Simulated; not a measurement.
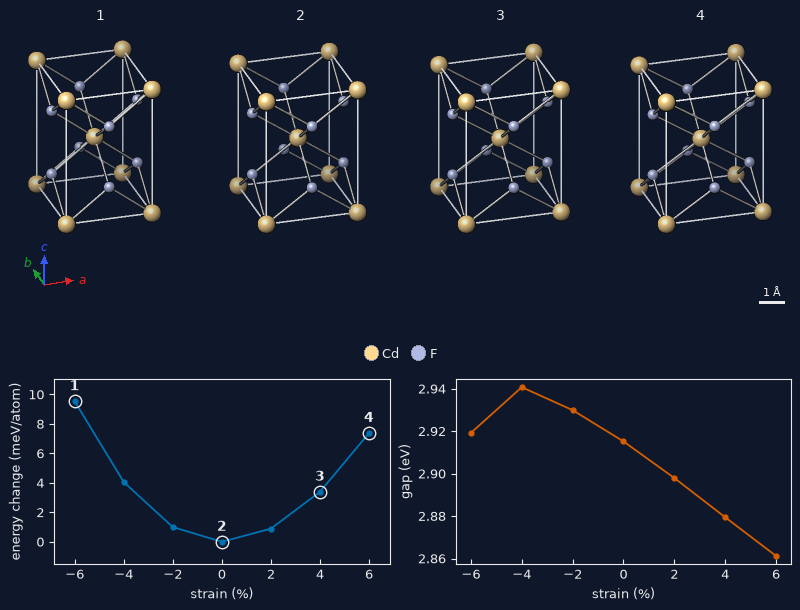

Members of a series of calculations on crystalline CdF₂ (set up in Fm-3m), marked on the first curve. The picture is a ball-and-stick view of the cell of the calculation, seen from a free direction.

Theory: DFT PBE, scalar-relativistic, plane waves, PAW. Set-up: plane-wave cutoff 420 eV; k-point mesh 6 × 6 × 4; occupations gaussian; smearing width 0.02 eV; no spin polarisation.

### Describe the series.

Uniaxial strain along a; b, c and atoms relaxed. 1 (strain −6.0 %): energy change 9.5 meV/atom, volume 13.62 Å³ per atom, gap 2.92 eV. 2 (strain 0.0 %): energy change 0.0 meV/atom, volume 13.72 Å³ per atom, gap 2.92 eV. 3 (strain 4.0 %): energy change 3.4 meV/atom, volume 13.86 Å³ per atom, gap 2.88 eV. 4 (strain 6.0 %): energy change 7.4 meV/atom, volume 13.95 Å³ per atom, gap 2.86 eV. The rest compares 1 with 4. The volume changes by +2.4 %, with a 3.643 → 4.109 Å (+12.8 %), b 4.053 → 3.732 Å (−7.9 %), c 5.534 → 5.460 Å (−1.3 %). Near-neighbour distances before and after: Cd–F 2.303 → 2.458 Å, Cd–F 2.439 → 2.321 Å.

Wall-clock times with 6 atoms in the input, where recorded: PBE single point, 4.9 s; PBE cell relaxation (6 runs), 65 to 92 s each. They ran on one thread of Arm Neoverse V1. The times give a sense of scale, and aren't a controlled comparison. The hosts were shared with other jobs. The program was a development build.
